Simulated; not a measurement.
The structure in question:

```
CELL_PARAMETERS angstrom
5.67000 0.00000 0.00000
0.00000 5.67000 0.00000
0.00000 0.00000 6.81000
ATOMIC_POSITIONS crystal
K 0.00000 0.00000 0.25000
K 0.00000 0.00000 0.75000
H 0.00000 0.50000 0.00000
H 0.50000 0.00000 0.00000
F 0.14080 0.64080 0.00000
F 0.35920 0.14080 0.00000
F 0.35920 0.85920 0.50000
F 0.14080 0.35920 0.50000
K 0.50000 0.50000 0.75000
K 0.50000 0.50000 0.25000
H 0.50000 0.00000 0.50000
H 0.00000 0.50000 0.50000
F 0.64080 0.14080 0.50000
F 0.85920 0.64080 0.50000
F 0.85920 0.35920 0.00000
F 0.64080 0.85920 0.00000
```

Describe what this structure looks like.

Answer. Formula: KHF2. It is body-centred tetragonal, space group I4/mcm (No. 140). The cell holds 16 atoms (4 K, 4 H, 8 F), Z = 4. The coordination, counted out to bonding distance, is K 8, H 2 and F 5.

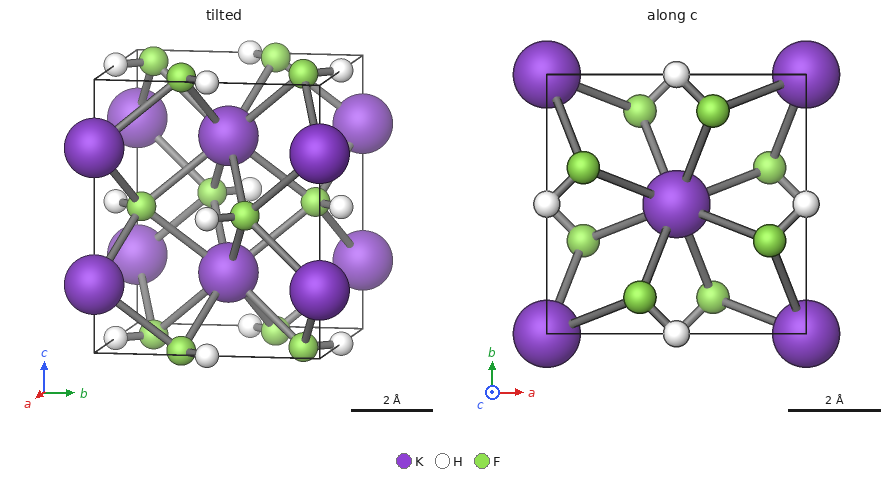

Ball-and-stick drawing of the structure, looking slightly off an axis and along the c axis. Atoms at the boundary of the conventional unit cell (the box) are drawn once for each face, edge or corner they touch. Colours: potassium purple, hydrogen white, fluorine green.

Starting structure: a structure as deposited in the Crystallography Open Database. Earlier steps of the study may have refined or changed the cell and positions. It went into a calculation with the program.

The PBE single point behind this (16 atoms in its input) needed 0.78 s (wall time) on 4 threads (processor not recorded). Launch command: `dft run input.yaml --threads 4 --pin off --max-ram 5120MiB --backend cpu --events-out ev --progress --plain --runs-dir out`. The program was a development build.
